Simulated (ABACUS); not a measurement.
## Electronic-structure run of MgB$_{2}$ (part 2 of 2)

MgB$_{2}$ (P6/mmm, 3 atoms in the cell); Kohn-Sham DFT of a periodic cell, r2SCAN, SG15 ONCV 1.2 PBE, no spin polarisation (ABACUS 3.10.1); cutoff 1319.75 eV, 6×6×5 k-mesh, fermi-dirac of 0.05 eV. The structure derives from an entry of the Crystallography Open Database.

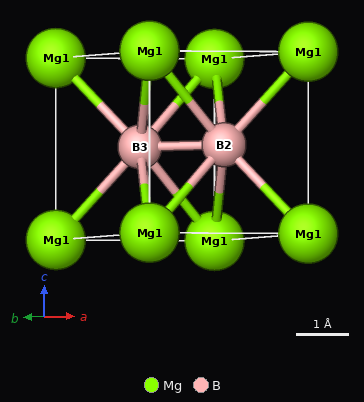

The input geometry (ball-and-stick view of the cell of the calculation, seen at an oblique angle; atoms are numbered from 1 in the order of the input). An atom can appear more than once, as a periodic image.

**Log, continued**
```
----------------------------------------------------------
 E_KohnSham     -120.1018042769      -1634.0688782469
 E_Harris       -120.0983653399      -1634.0220891081
 E_Fermi        0.7099247597         9.6590218829
----------------------------------------------------------

 PW ALGORITHM --------------- ION=   1  ELEC=   6--------------------------------

 Density error is 2.23148448297e-08
                          Error Threshold = 5.61212024822e-09
----------------------------------------------------------
     Energy           Rydberg                 eV
----------------------------------------------------------
 E_KohnSham     -120.1018045735      -1634.0688822814
 E_Harris       -120.1017499678      -1634.0681393337
 E_Fermi        0.7099197524         9.6589537557
----------------------------------------------------------

 PW ALGORITHM --------------- ION=   1  ELEC=   7--------------------------------

 Density error is 9.10476355561e-09
                          Error Threshold = 1.39467780186e-10
----------------------------------------------------------
     Energy           Rydberg                 eV
----------------------------------------------------------
 E_KohnSham     -120.1018045901      -1634.0688825082
 E_KS(sigma->0) -120.1013751214      -1634.0630392864
 E_Harris       -120.1022369458      -1634.0747650091
 E_band         -22.4036633105       -304.8174770960
 E_one_elec     -58.2939147581       -793.1293994370
 E_Hartree      30.4984747310        414.9530366506
 E_xc           -18.4495816541       -251.0194362119
 E_Ewald        -73.8559239714       -1004.8613970662
 E_entropy(-TS) -0.0008589375        -0.0116864436
 E_descf        0.0000000000         0.0000000000
 E_exx          0.0000000000         0.0000000000
 E_Fermi        0.7099305111         9.6591001344
----------------------------------------------------------

 charge density convergence is achieved
 final etot is -1634.0688825 eV
 EFERMI = 9.6591001344 eV
The vacuum level is 7.7184975527 eV

 STATE ENERGY(eV) AND OCCUPATIONS    NSPIN == 1
 1/21 kpoint (Cartesian) = 0.0000 0.0000 0.0000 (792 pws)
       1       -68.8250      0.0111111
       2       -33.7105      0.0111111
       3       -33.7105      0.0111111
       4       -33.6805      0.0111111
       5       -3.63093      0.0111111
       6        6.55848      0.0111111
       7        10.0229    7.68690e-06
       8        10.0229    7.68690e-06
       9        11.6023    1.46916e-19
      10        16.3369    1.10496e-60
      11        16.3369    1.10496e-60
      12        17.9252    1.76875e-74
      13        20.4344        0.00000
      14        23.4533        0.00000
      15        26.9374        0.00000
      16        26.9374        0.00000
      17        29.6819        0.00000
      18        29.6819        0.00000

 2/21 kpoint (Cartesian) = -0.054025 0.031191 0.0000 (805 pws)
       1       -68.8242      0.0666667
       2       -33.7203      0.0666667
       3       -33.7128      0.0666667
       4       -33.6789      0.0666667
       5       -3.12125      0.0666667
       6        7.05236      0.0666667
       7        7.80354      0.0666667
       8        9.05224      0.0666663
       9        12.0611    9.12099e-23
      10        15.8489    1.14814e-55
      11        18.3412    2.58330e-77
      12        18.6751    3.25190e-80
      13        19.1414    2.89570e-84
      14        25.2078        0.00000
      15        25.6244        0.00000
      16        26.0230        0.00000
      17        26.1825        0.00000
      18        27.0299        0.00000

 3/21 kpoint (Cartesian) = -0.10805 0.062383 0.0000 (819 pws)
       1       -68.8226      0.0666667
       2       -33.7400      0.0666667
       3       -33.7176      0.0666667
       4       -33.6759      0.0666667
       5       -1.62159      0.0666667
       6        4.16203      0.0666667
       7        7.79524      0.0666667
       8        8.46262      0.0666667
       9        13.2365    5.63760e-33
      10        15.0177    1.90308e-48
      11        15.2364    2.40086e-50
      12        19.1064    5.82841e-84
      13        22.4387        0.00000
      14        24.0314        0.00000
      15        25.2070        0.00000
      16        25.2807        0.00000
      17        25.3929        0.00000
      18        28.7926        0.00000

 4/21 kpoint (Cartesian) = 0.16207 0.28072 0.0000 (785 pws)
       1       -68.8218      0.0333333
       2       -33.7499      0.0333333
       3       -33.7200      0.0333333
       4       -33.6744      0.0333333
       5       0.407028      0.0333333
       6        1.33275      0.0333333
       7        7.32096      0.0333333
       8        9.86491    0.000534807
       9        12.9946    3.55805e-31
      10        13.7412    1.16573e-37
      11        15.4620    1.31602e-52
      12        17.5472    1.01886e-70
      13        23.4398        0.00000
      14        24.5973        0.00000
      15        24.6130        0.00000
      16        25.8193        0.00000
      17        28.0775        0.00000
      18        28.3802        0.00000

 5/21 kpoint (Cartesian) = -0.054025 0.093574 0.0000 (814 pws)
       1       -68.8230      0.0666667
       2       -33.7333      0.0666667
       3       -33.7183      0.0666667
       4       -33.6767      0.0666667
       5       -2.11613      0.0666667
       6        5.73989      0.0666667
       7        6.97453      0.0666667
       8        8.01636      0.0666667
       9        13.0914    1.02586e-31
      10        16.3040    1.28005e-59
      11        17.3076    2.45282e-68
      12        17.4798    7.84039e-70
      13        21.3092        0.00000
      14        22.6099        0.00000
      15        24.4258        0.00000
      16        25.5483        0.00000
      17        28.2089        0.00000
      18        28.6752        0.00000

 6/21 kpoint (Cartesian) = 0.16207 0.21834 0.0000 (773 pws)
       1       -68.8218       0.133333
       2       -33.7448       0.133333
       3       -33.7250       0.133333
       4       -33.6744       0.133333
       5      -0.186470       0.133333
       6        2.75240       0.133333
       7        5.65001       0.133333
       8        9.73509      0.0239322
       9        13.4522    1.50714e-34
      10        14.8100    2.42677e-46
      11        16.2757    4.50580e-59
      12        18.4261    9.45178e-78
      13        20.7547        0.00000
      14        22.6941        0.00000
      15        23.4855        0.00000
      16        27.4120        0.00000
      17        28.6382        0.00000
      18        28.7274        0.00000

[... levels at 15 further k points ...]

------------------------------------------------------------------------------------------
 TOTAL-FORCE (eV/Angstrom)
------------------------------------------------------------------------------------------
                       Mg1         0.0000000000         0.0000000000         0.0000000000
                        B1         0.0000000000         0.0000000000         0.0000000000
                        B2         0.0000000000         0.0000000000         0.0000000000
------------------------------------------------------------------------------------------

----------------------------------------------------------------
 TOTAL-STRESS (KBAR)
----------------------------------------------------------------
       -12.5392924851         0.0000000000        -0.0000000000
         0.0000000000       -12.5392924849        -0.0000000000
        -0.0000000000        -0.0000000000       -55.4729075545
----------------------------------------------------------------
 TOTAL-PRESSURE: -26.850498 KBAR

 --------------------------------------------
 !FINAL_ETOT_IS -1634.0688825081617779 eV
 --------------------------------------------
```

**Standard output**
```
ABACUS
v3.10.1

               Atomic-orbital Based Ab-initio Computation at UStc

 dft_functional readin is: MGGA_X_R2SCAN+MGGA_C_R2SCAN
 dft_functional in pseudopot file is: PBE
 Please make sure this is what you need
 dft_functional readin is: MGGA_X_R2SCAN+MGGA_C_R2SCAN
 dft_functional in pseudopot file is: PBE
 Please make sure this is what you need

%%%%%%%%%%%%%%%%%%%%%%%%%%%%%%%%%%%%%%%%%%%%%%%%%%%%%%%%%%%%%%%%%%%%%%%%%%%%%%%%%%%%%%%%%%%%%%%%%%%%%%%%%
 Warning: the number of valence electrons in pseudopotential > 2 for Mg: [Ne] 3s2
 Pseudopotentials with additional electrons can yield (more) accurate outcomes, but may be less efficient.
 If you're confident that your chosen pseudopotential is appropriate, you can safely ignore this warning.
%%%%%%%%%%%%%%%%%%%%%%%%%%%%%%%%%%%%%%%%%%%%%%%%%%%%%%%%%%%%%%%%%%%%%%%%%%%%%%%%%%%%%%%%%%%%%%%%%%%%%%%%%

 UNIFORM GRID DIM        : 40 * 40 * 45
 UNIFORM GRID DIM(BIG)   : 40 * 40 * 45
func,idMGGA_X_R2SCAN 497
func,idMGGA_C_R2SCAN 498
 ---------------------------------------------------------
 Self-consistent calculations for electrons
 ---------------------------------------------------------
 SPIN    KPOINTS         PROCESSORS  THREADS
 1       21              4           4
 ---------------------------------------------------------
 Use plane wave basis
 ---------------------------------------------------------
 ELEMENT NATOM       XC
 Mg      1
 B       2
 ---------------------------------------------------------
 Initial plane wave basis and FFT box
 ---------------------------------------------------------
 -------------------------------------------
 SELF-CONSISTENT :
 -------------------------------------------
 START CHARGE      : atomic
 ITER       ETOT/eV          EDIFF/eV         DRHO         DKIN
 DA1     -1.63326176e+03   0.00000000e+00   3.0356e-01   5.2795e-01
 DA2     -1.63401623e+03  -7.54474335e-01   3.8755e-03   1.4337e-01
 DA3     -1.63406601e+03  -4.97793427e-02   5.6181e-04   1.9249e-02
 DA4     -1.63406880e+03  -2.79598620e-03   2.4753e-05   2.1816e-03
 DA5     -1.63406888e+03  -7.33314247e-05   8.9794e-07   1.3304e-04
 DA6     -1.63406888e+03  -4.03444915e-06   2.2315e-08   1.1980e-04
 DA7     -1.63406888e+03  -2.26781277e-07   9.1048e-09   1.3537e-04
----------------------------------------------------------------
 TOTAL-STRESS (KBAR)
----------------------------------------------------------------
       -12.5392924851         0.0000000000        -0.0000000000
         0.0000000000       -12.5392924849        -0.0000000000
        -0.0000000000        -0.0000000000       -55.4729075545
----------------------------------------------------------------
 TOTAL-PRESSURE: -26.850498 KBAR
```

The run was set up as follows.

**The input**
```python
"""ABACUS run from a structure file: ASE reads it, the script writes STRU, KPT and INPUT."""
import re
import subprocess
import spglib
from ase import Atoms
from ase.io import read
from ase.units import Bohr

atoms = read("MgB2.cif")
cell, frac, numbers = spglib.standardize_cell((atoms.cell[:], atoms.get_scaled_positions(), atoms.numbers), to_primitive=True, symprec=1e-4)
atoms = Atoms(numbers=numbers, cell=cell, scaled_positions=frac, pbc=True)  # the primitive cell
atoms = atoms[(-atoms.numbers).argsort(kind="stable")]  # ABACUS lists atoms element by element
pseudo = {'Mg': 'Mg_ONCV_PBE-1.2.upf', 'B': 'B_ONCV_PBE-1.2.upf'}
orbital = {}
magmoms = None
kmesh = [6, 6, 5]
params = {
    'suffix': 'MgB2',
    'calculation': 'scf',
    'basis_type': 'pw',
    'pseudo_dir': './',
    'symmetry': 1,
    'dft_functional': 'MGGA_X_R2SCAN+MGGA_C_R2SCAN',
    'ecutwfc': 97,
    'pseudo_rcut': 7,
    'nspin': 1,
    'nbands': 18,
    'ks_solver': 'dav',
    'smearing_method': 'fd',
    'smearing_sigma': 0.00367493,
    'scf_thr': 1e-08,
    'scf_nmax': 100,
    'mixing_type': 'broyden',
    'mixing_beta': 0.7,
    'cal_force': 1,
    'cal_stress': 1,
    'mixing_tau': 1,
    'out_chg': 1,
    'out_pot': 2,
    'out_elf': 1,
}

symbols = atoms.get_chemical_symbols()
elements = list(dict.fromkeys(symbols))
lines = ["ATOMIC_SPECIES"] + [f"{e} {atoms.get_masses()[symbols.index(e)]:.4f} {pseudo[e]}" for e in elements]
if orbital:
    lines += ["", "NUMERICAL_ORBITAL"] + [orbital[e] for e in elements]
lines += ["", "LATTICE_CONSTANT", f"{1 / Bohr:.10f}", "", "LATTICE_VECTORS"]
lines += [" ".join(f"{x:.10f}" for x in v) for v in atoms.cell]
lines += ["", "ATOMIC_POSITIONS", "Direct"]
for e in elements:
    lines += ["", e, "0.0", str(symbols.count(e))]
    for i, p in enumerate(atoms.get_scaled_positions(wrap=False)):
        if symbols[i] == e:
            mag = "" if magmoms is None else " mag " + " ".join(str(x) for x in (magmoms[i] if isinstance(magmoms[i], list) else [magmoms[i]]))
            lines.append(" ".join(f"{x:.10f}" for x in p) + " 1 1 1" + mag)
open("STRU", "w").write("\n".join(lines) + "\n")
open("KPT", "w").write("K_POINTS\n0\nGamma\n%d %d %d 0 0 0\n" % tuple(kmesh))
open("INPUT", "w").write("INPUT_PARAMETERS\n" + "".join(f"{k:<20s}{v}\n" for k, v in params.items()))

done = subprocess.run(['mpirun', '-np', '4', 'abacus'])
if done.returncode:
    raise SystemExit(done.returncode)
log = open("OUT.MgB2/running_scf.log").read()
print("final energy (eV):", re.findall(r"FINAL_ETOT_IS (\S+)", log))
```

**File MgB2.cif**
```
data_MgB2
_cell_length_a 3.08500000
_cell_length_b 3.08500000
_cell_length_c 3.52300000
_cell_angle_alpha 90.00000000
_cell_angle_beta 90.00000000
_cell_angle_gamma 120.00000000
_space_group_name_H-M_alt 'P6/mmm'
_space_group_name_Hall '-P 6 2'
_space_group_IT_number 191
loop_
_space_group_symop_operation_xyz
'x,y,z'
'-x,-y,-z'
'x-y,x,z'
'-x+y,-x,-z'
'-y,x-y,z'
'y,-x+y,-z'
'-x,-y,z'
'x,y,-z'
'-x+y,-x,z'
'x-y,x,-z'
'y,-x+y,z'
'-y,x-y,-z'
'-y,-x,-z'
'y,x,z'
'-x,-x+y,-z'
'x,x-y,z'
'-x+y,y,-z'
'x-y,-y,z'
'y,x,-z'
'-y,-x,z'
'x,x-y,-z'
'-x,-x+y,z'
'x-y,-y,-z'
'-x+y,y,z'
loop_
_atom_site_label
_atom_site_type_symbol
_atom_site_symmetry_multiplicity
_atom_site_Wyckoff_symbol
_atom_site_fract_x
_atom_site_fract_y
_atom_site_fract_z
_atom_site_occupancy
Mg1 Mg 1 a 0.0000000000 0.0000000000 0.0000000000 1
B1 B 2 d 0.6666666667 0.3333333333 0.5000000000 1
```

**File INPUT**
```
INPUT_PARAMETERS
suffix              MgB2
calculation         scf
basis_type          pw
pseudo_dir          ./
symmetry            1
dft_functional      MGGA_X_R2SCAN+MGGA_C_R2SCAN
ecutwfc             97
pseudo_rcut         7
nspin               1
nbands              18
ks_solver           dav
smearing_method     fd
smearing_sigma      0.00367493
scf_thr             1e-08
scf_nmax            100
mixing_type         broyden
mixing_beta         0.7
cal_force           1
cal_stress          1
mixing_tau          1
out_chg             1
out_pot             2
out_elf             1
```

**File STRU**
```
ATOMIC_SPECIES
Mg 24.3050 Mg_ONCV_PBE-1.2.upf
B 10.8100 B_ONCV_PBE-1.2.upf

LATTICE_CONSTANT
1.8897261258

LATTICE_VECTORS
3.0850000000 0.0000000000 0.0000000000
-1.5425000000 2.6716883707 0.0000000000
0.0000000000 0.0000000000 3.5230000000

ATOMIC_POSITIONS
Direct

Mg
0.0
1
0.0000000000 0.0000000000 0.0000000000 1 1 1

B
0.0
2
0.6666666667 0.3333333333 0.5000000000 1 1 1
0.3333333333 0.6666666667 0.5000000000 1 1 1
```

**File KPT**
```
K_POINTS
0
Gamma
6 6 5 0 0 0
```

Launch command:
```bash
OMP_NUM_THREADS=1 python run_abacus.py > log
```

**Results in brief**

| quantity | value |
| --- | --- |
| outcome | converged |
| space group (tolerance 0.01 Å) | P6/mmm (191) |
| electrons treated | 16 |
| free energy | −1634.0689 eV |
| Fermi energy | 9.659 eV |
| gap on the k-point mesh | none (metallic) |
| pressure | −2.69 GPa |
| largest force (length of the vector) | under 0.001 eV/Å |
| hardware | 4 threads of Intel Xeon (Sapphire Rapids), 64 GiB of memory available, shared host |
